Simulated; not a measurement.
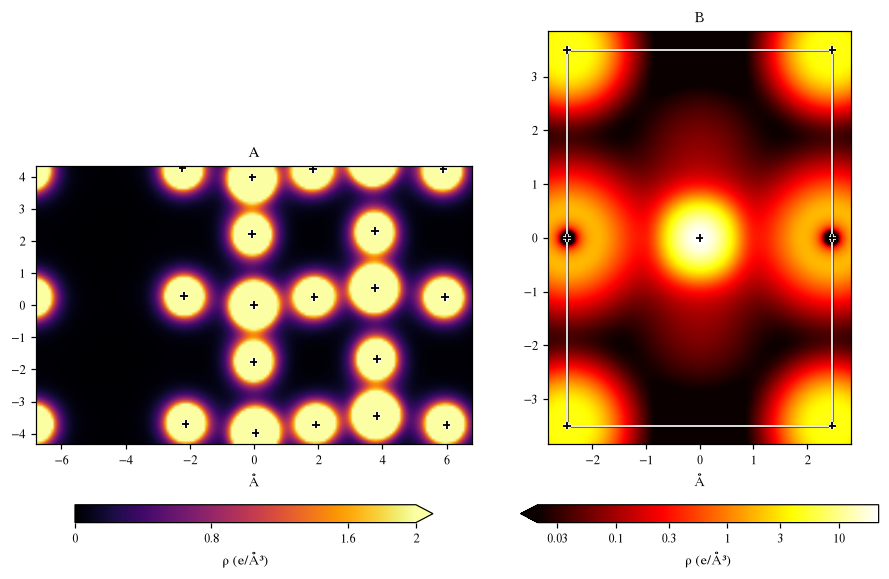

The valence electron density of 2 systems, each on a plane through atoms (crosses mark nuclei in the plane).

The calculation used an electronic-structure code, DFT r2SCAN, scalar-relativistic, plane waves, PAW.

System 1: Nb2O5, the (010) plane of the conventional cell. Space group C2/m; a cell that goes back to a database of computed crystals (as listed there, or changed since), not necessarily the ambient phase.

System 2: KCrCl3, the (011̄) plane of the cell of the magnetic structure. Space group P4mm; a cell that goes back to a database of computed crystals (as listed there, or changed since), not necessarily the ambient phase; started from the database_99 prototype, which need not be the ambient phase; spin-polarised.

```yaml
crystal:
  lattice:
    - [4.93866, 0.00000, 0.00000]
    - [0.00000, 4.93866, 0.00000]
    - [0.00000, 0.00000, 4.93767]
  atoms:
    - { symbol: K, position: [0.00000, 0.00000, 0.00000] }
    - { symbol: Cr, position: [0.50000, 0.50000, 0.49870] }
    - { symbol: Cl, position: [0.50000, 0.00000, 0.49865] }
    - { symbol: Cl, position: [0.50000, 0.50000, 0.99867] }
    - { symbol: Cl, position: [0.00000, 0.50000, 0.49865] }
```

Which map belongs to which system?

Answer. Panel A is system 1, Nb2O5: the plane holds Nb and O. Nb–O (1.77 Å): ρ at the midpoint is about 1.5 e/Å³. Panel B is system 2, KCrCl3: the plane holds K, Cr and Cl. Cr–Cl (2.47 Å): ρ is about 0.36 e/Å³ halfway.

Of two timed runs behind this (r2SCAN cell relaxation; inputs of 5 to 7 atoms), the shorter took 79 s of wall time and the longer 14 min, on 1 to 2 threads of Arm Neoverse V1 or Arm Neoverse V2. Launch command of the longer: `dft run input.yaml --threads 1 --pin off --max-ram 2560MiB --backend cpu --events-out ev --progress --plain --runs-dir out`. The hosts were shared with other jobs. The program was a development build.
